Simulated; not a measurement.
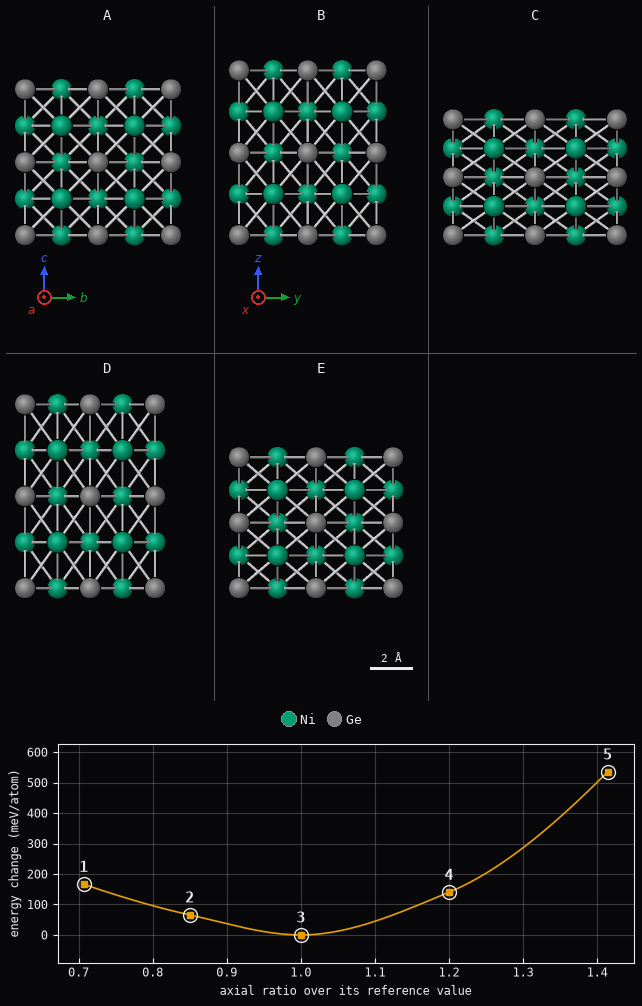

Crystalline Ni$_{3}$Ge (Pm-3m): the ratio of the cell's length along z to its lengths across, counted as 1 for the reference, is changed at fixed volume (a tetragonal or Bain path), with the atoms kept at their fractional coordinates. x, y and z are the Cartesian axes of the input. The frames are shuffled; the numbered points of the plot belong to them. A ball-and-stick model of the cell of the calculation, repeated 2 × 2 × 2 with one cell outlined, seen along the a axis.

Method: DFT r2SCAN, scalar-relativistic, plane waves, PAW. (plane-wave cutoff 500 eV; k-point mesh 16 × 16 × 16; occupations gaussian; smearing width 0.15 eV; no spin polarisation). Energies (free energies at the smearing named) are counted from the relaxed crystal.

### Which frame belongs to which numbered point?

Point 1 is frame C (the relative ratio 0.707, 166 meV/atom); 2 is frame E (the relative ratio 0.85, 66 meV/atom); 3 is frame A (the relative ratio 1.00, 0 meV/atom); 4 is frame B (the relative ratio 1.20, 140 meV/atom); 5 is frame D (the relative ratio 1.414, 535 meV/atom). Of the computed points the lowest is at the relative ratio 1.00, 0 meV/atom. The distortion takes the space group from Pm-3m to P4/mmm. At the relative ratio 1.414 the cell of the drawing goes a 3.533 → 3.147 Å, b 3.533 → 3.147 Å, c 3.533 → 4.450 Å.

Run times: 5 of the runs behind this (r2SCAN single point; inputs of 4 atoms) needed 72 s to 3.5 min of wall time each (median 3 min), on one thread of Intel Xeon at 2.5 GHz (Skylake/Cascade Lake). Launch command: `dft run input.yaml --threads 1 --pin off --max-ram 2560MiB --backend cpu --events-out ev --progress --plain --runs-dir out`. The hosts were shared with other jobs. The program was a development build.
